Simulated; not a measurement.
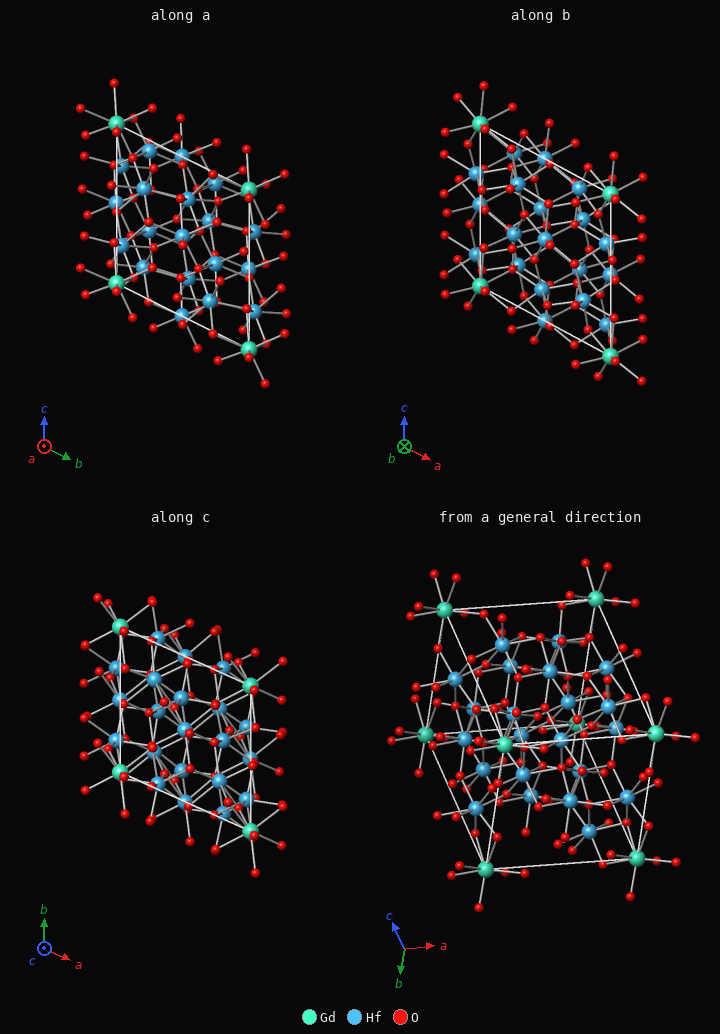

View along the a axis, along the b axis, along the c axis and from a general direction, drawn as a ball-and-stick model. One cell (the run's own, in a reduced setting) is framed, with atoms on its boundary repeated. Some atoms of the next cells are drawn as well.

Lattice: a = 8.50 Å, b = 8.50 Å, c = 9.48 Å, α = 108.21°, β = 110.82°, γ = 104.79°.

Bonds shown: Gd–O up to 3.41 Å, Hf–O up to 2.62 Å (cut-off distances).

The composition is GdHf15O32.

**Describe the environment of the Gd atoms.**

Each Gd has seven O at about 2.2 to 2.4 Å. Some metal-metal contacts may not be counted.

**Which atoms are bonded to Hf?**

Seven O at about 2.0 to 2.3 Å. Some metal-metal contacts may not be counted.

**Describe the bonded network.**

The bonds build a three-dimensional framework.

It goes back to a structure as deposited in the Crystallography Open Database, repeated into a supercell with a point defect put in. The atoms were relaxed in a fixed cell with DFT, PBE, plane-wave PAW, scalar-relativistic, frozen cores.

At this level of theory the cell isn't at rest (compressed, at 6 GPa), so its distances can differ from those at equilibrium, the more so the softer the solid.

Cost: the run behind this (48 atoms in its input) took 22 min (wall time) on 4 threads of Intel Xeon 6975P-C (Granite Rapids), with a peak memory of 6.7 GiB. Command: `dft run input.yaml --threads 4 --pin off --max-ram 8192MiB --backend cpu --events-out ev --progress --plain --runs-dir out`. The host was shared, so the time is rough. The program was a development build.
